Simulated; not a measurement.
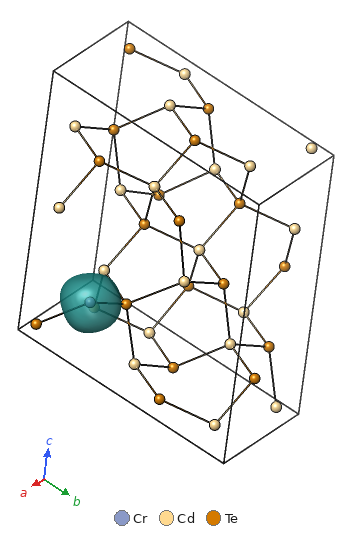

CrCd$_{15}$Te$_{16}$ (cell with a defect). Isosurfaces of the magnetisation density (up minus down) at +0.04 (teal) and −0.04 e/Å³ (pink), seen slightly off an axis. Sticks mark near contacts.

Spin-polarised.

Theory: DFT PBE, scalar-relativistic, plane waves, PAW.

The density is the valence pseudo-density of a PAW calculation; it isn't the true density close to the nuclei.

### Which atoms carry the moments, and with what signs?

The spin density sits on Cr: +3.6 μB in one cell of 32 atoms: a single local moment. The cell of the calculation (32 atoms) carries 4.0 μB of net spin moment. Only one sign reaches the isovalue.

Time and hardware: the PBE relaxation behind this needed 4.4 min of wall time on 4 threads of AMD EPYC 9R45 (Zen 5). Shared host; development build.
